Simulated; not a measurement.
**A series of single points on HgSe**

System: HgSe (F-43m, 2 atoms in the cell).
Method: Kohn-Sham DFT of a periodic cell, PBE, built-in PAW, no spin polarisation.

The 6 runs differ only in the geometry, by an even scaling of the cell at fixed fractional positions. The structure derives from an entry of the Crystallography Open Database.

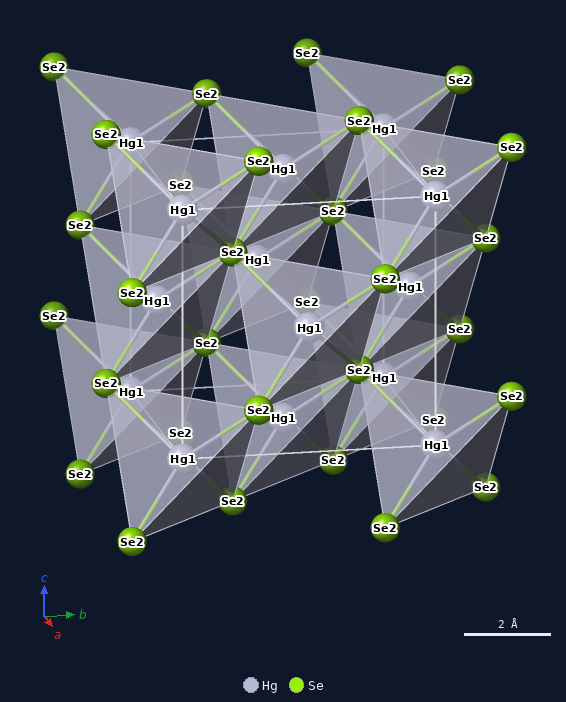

Figure 1. The structure of run 4 (polyhedral view of the cell 4 times as large as that of the calculation, set on its symmetry axes, seen slightly off an axis; polyhedra are completed across the faces of the cell; atoms are numbered from 1 in the order of the input).

## Input of run 4
```yaml
crystal:
  lattice:
    - [0.0, 3.039, 3.039]
    - [3.039, 0.0, 3.039]
    - [3.039, 3.039, 0.0]
  atoms:
    - { symbol: Hg, position: [0.0, 0.0, 0.0] }
    - { symbol: Se, position: [0.75, 0.75, 0.75] }
hamiltonian:
  xc: pbe
  pseudopotentials: { kind: paw }
kpoints:
  mp_grid: { grid: [8, 8, 8] }
scf:
  occupations: { method: fermi_dirac, width: 0.05 }
output:
  forces: true
  stress: true
  eigenvalues: true
```

Command:
```bash
dft run input.yaml --threads 1 --pin off --max-ram 2560MiB --backend cpu --events-out ev --progress --plain --runs-dir out
```

Run 2 differs from it as follows:
```diff
-    - [0.0, 3.039, 3.039]
-    - [3.039, 0.0, 3.039]
-    - [3.039, 3.039, 0.0]
+    - [0.0, 2.9979273976, 2.9979273976]
+    - [2.9979273976, 0.0, 2.9979273976]
+    - [2.9979273976, 2.9979273976, 0.0]
```

## Results, with one run withheld

| run | volume per atom (Å³) | free energy per atom, from the lowest run given (meV) | pressure (GPa) |
| --- | --- | --- | --- |
| 1 | 26.383 | 103.78 | 9.35 |
| 2 | 26.944 | ? | ? |
| 3 | 27.505 | 50.09 | 6.09 |
| 4 | 28.067 | 31.18 | 4.72 |
| 5 | 28.628 | 16.85 | 3.49 |
| 6 | 29.751 | 0.00 | 1.40 |

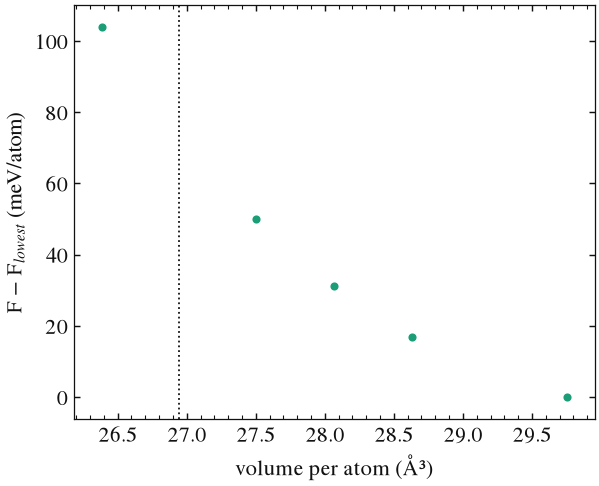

Figure 2. Free energy per atom of the runs given; the dotted line marks run 2.

Estimate the energy of run 2 from the others.

A cubic polynomial in V^(−2/3) (the Birch–Murnaghan form), fitted to the 5 runs given, misses them by under 0.01 meV per atom. With x = V^(−2/3) − 0.10837 Å⁻², it reads F = 32.249 + 11626 x + 9.6254e+05 x² + 4.4494e+06 x³ (meV per atom). At run 2 it gives 74.08 meV per atom, and the run itself gives 74.07. The slope of the fit gives a pressure −dF/dV of 7.64 GPa there, and the run prints 7.63 GPa. The fit has no minimum inside this range.

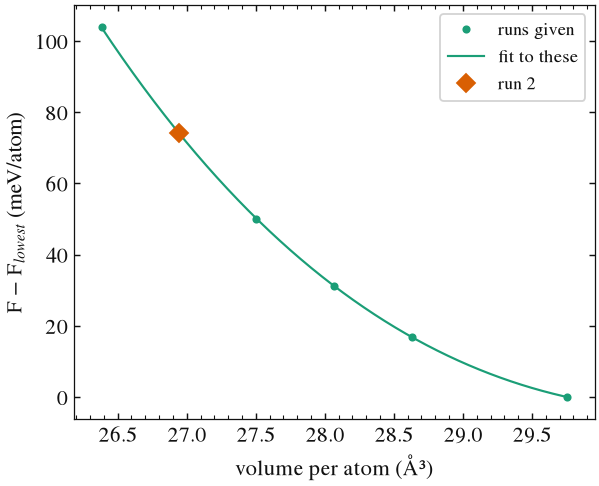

Figure 3. The fit and the withheld run.

## Output, shortened to warnings, some set-up lines, iterations and results (run 2)
```
Basis set: ecut = 420 eV, 1067 PW (Γ), exchange–correlation on 60×60×60 points (8 copies of the dense FFT grid, shifted against one another)
Symmetry: 24 space group operations
k-points: 29 of 512 (time reversal used)
Initial density: superposition of atomic densities (neutral atoms: chi_scale 0, normalization atom), corrected by the library's trained network
[...]
SCF iter   1: F=—  HF=-19282.801922 eV  |F-HF|=—  |Δ(HF+E_count)|=         —  Δρ=1.18e-3  dr2=1.25e-3  ethr=1.77e-3  ⟨swp⟩=6.0  Hψ=2753  notcnv=0
SCF iter   2: F=—  HF=-19282.802745 eV  |F-HF|=—  |Δ(HF+E_count)|=   8.23e-4  Δρ=4.70e-4  dr2=1.14e-4  ethr=3.48e-6  ⟨swp⟩=2.0  Hψ=1143  notcnv=0
SCF iter   3: F=—  HF=-19282.802802 eV  |F-HF|=—  |Δ(HF+E_count)|=   5.70e-5  Δρ=2.31e-4  dr2=2.68e-5  ethr=3.17e-7  ⟨swp⟩=2.0  Hψ=1050  notcnv=0
SCF iter   4: F=—  HF=-19282.802836 eV  |F-HF|=—  |Δ(HF+E_count)|=   3.41e-5  Δρ=6.96e-5  dr2=2.08e-6  ethr=7.45e-8  ⟨swp⟩=2.0  Hψ=898  notcnv=0
SCF iter   5: F=-19282.802841 eV  HF=-19282.802841 eV  |F-HF|=9.99e-8  |Δ(HF+E_count)|=   5.22e-6  Δρ=9.51e-6  dr2=3.17e-8  ethr=5.77e-9  ⟨swp⟩=2.0  Hψ=901  notcnv=0
SCF iter   6: F=-19282.802841 eV  HF=-19282.802841 eV  |F-HF|=1.12e-8  |Δ(HF+E_count)|=   1.10e-7  Δρ=3.07e-6  dr2=3.38e-9  ethr=8.81e-11  ⟨swp⟩=3.0  Hψ=2394  notcnv=0
SCF 1 converged in 6 iterations: F = -19282.802841 eV  dr2 = 3.38e-9
SCF converged after 6 iterations
Free energy (F): -19282.802841 eV
Harris-Foulkes:  -19282.802841 eV  (|F-HF|=1.12e-8)
Internal energy: -19282.802275 eV  (E = F + TS)
E sigma→0 (E₀):  -19282.802558 eV
Entropy (-TS):   -0.000567 eV (-0.283 meV/atom)
Fermi energy:    9.654503 eV
--- Per-component energies (eV) ---
  E_band       = -850.390571
  E_kinetic    = 723.645477
  E_local      = -5681.496639  (includes V_loc(G=0)·N_el)
  E_nonlocal   = -522.846723
  E_hartree    = 2606.501367
  E_xc         = -325.194851
  E_vxc        = -361.280542  (∫ρ·V_xc dr)
  E_paw        = -11855.504104  (= ΣΔE_a)
  E_vpaw       = -221.416831  (= ΣTr[D̂ρ^β])
  E_aug_tail   = 0.000352  (compensation charges beyond the density's cutoff)
  E_ewald      = -4227.907153
  E_smearing   = -0.000567  (= −TS)
  E_closure    = 0.000000  (closes the sum)
  Σ components = -19282.802841   (vs F -19282.802841, Δ=0.00e0)
--- Forces (eV/Å), atoms counted from 1 ---
  atom   1  Hg    -0.00000000    -0.00000000     0.00000000
  atom   2  Se     0.00000000    -0.00000000     0.00000000
  max |Σ_I F_I| component: 2.08e-17 eV/Å
--- Stress (GPa, compression-positive) ---
        7.631472      -0.000000      -0.000000
        0.000000       7.631472       0.000000
        0.000000       0.000000       7.631472
  P = ⅓ Tr σ = 7.6315 GPa (76.315 kbar)
```

Notes: Spin–orbit coupling is left out, which matters for Hg.

Time and hardware: 6 timed runs behind this (PBE single point; inputs of 2 atoms) needed 2.2 to 2.4 s of wall time each (median 2.4 s), on one thread of Intel Xeon at 2.3 GHz. The hosts were shared, so the times are rough. The program was a development build.
